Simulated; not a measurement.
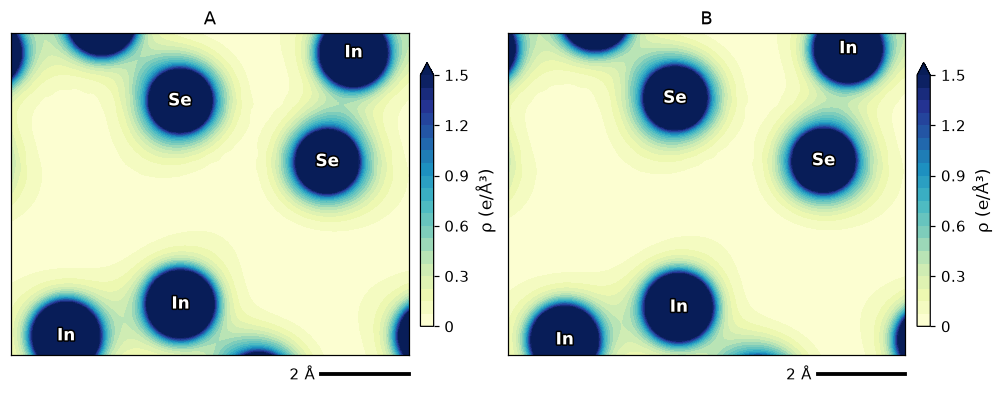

InSe. The valence charge density (pseudo) of two cells that differ in size and shape, on the (101̄) plane of each (indices in the axes of the calculation cell), at one length scale and on one colour scale; one has 26.3 and the other 27.9 Å³ an atom.

Space group R3m.

Theory: DFT PBEsol+D3(BJ), scalar-relativistic, plane waves, PAW.

Core electrons are frozen (PAW), and the valence fields are smoothed inside the atomic spheres.

Question: Which is the denser cell? Describe the effect of the change.

Answer: Panel A is the smaller cell, by 6 % in volume. From the larger cell to the smaller, the shortest In–In contact goes from 2.72 to 2.72 Å; In–Se goes from 2.62 to 2.56 Å, and the density at its midpoint from 0.42 to 0.46 e/Å³; the pressure goes from 0.2 to 4.2 GPa.

Of two timed runs behind this (PBEsol+D3(BJ) single point; inputs of 4 atoms), the shorter needed 1.8 min of wall time and the longer 1.9 min, on one thread of Arm Neoverse V1. The hosts were shared, so the times are rough. The program was a development build.
